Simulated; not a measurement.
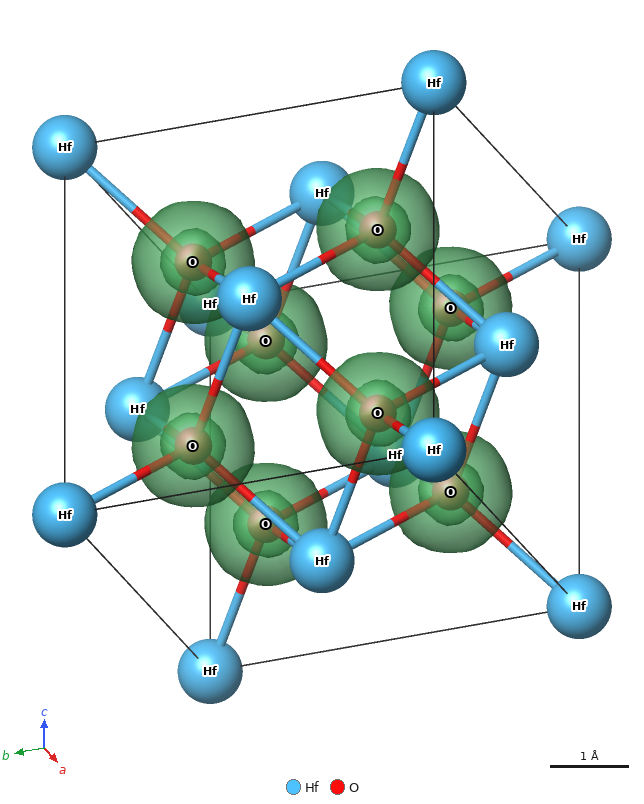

*HfO2. Isosurface of the ELF at 0.75 (green), seen at an oblique angle. Core shells and regions of very low density are left out. Sticks mark near contacts.*

Space group Fmmm; changed on purpose from its base cell (strain +0.0250 x Voigt [1, -1, 0, 0, 0, 0], atoms carried along); computed pressure about −2 GPa in this cell.

Computed with DFT PBE, scalar-relativistic, plane waves, PAW.

Core electrons are frozen (PAW), and the valence fields are smoothed inside the atomic spheres.

```
Hf O
1.0
     0.00000   -4.98712    0.00000
     0.00000    0.00000    5.11500
    -5.24287    0.00000    0.00000
Hf O
4 8
Direct
  0.50000 0.00000 0.50000
  0.00000 0.00000 0.00000
  0.50000 0.50000 0.00000
  0.00000 0.50000 0.50000
  0.75000 0.25000 0.75000
  0.25000 0.25000 0.25000
  0.75000 0.75000 0.25000
  0.25000 0.75000 0.75000
  0.75000 0.25000 0.25000
  0.25000 0.25000 0.75000
  0.75000 0.75000 0.75000
  0.25000 0.75000 0.25000
```

**What do the ELF domains correspond to?**

The ELF exceeds this value in eight regions wrapped around O (the valence shell of each), counted in one cell of 12 atoms. Any copies at cell faces, edges or corners count once.

Values along some short contacts:
Hf–O (2.22 Å): the ELF peaks at about 0.85 in the valence shell of O, 0.6 Å from its nucleus, and drops to about 0.15 between the two atoms; no localised pair shows between them.

**Metal or insulator at this level of theory?**

It is gapped, with a Kohn–Sham gap of 3.3 eV on the k-point mesh (the band edges may lie off the mesh, which would make the gap smaller).

The PBE single point behind this (3 atoms in its input) took 5.1 s of wall time on one thread of Intel Xeon Platinum 8259CL (Skylake/Cascade Lake), with a peak memory of 0.39 GiB. The command was `dft run input.yaml --threads 1 --pin off --max-ram 2560MiB --backend cpu --events-out ev --progress --plain --runs-dir out`. The host was shared, so the time is rough. The program was a development build.
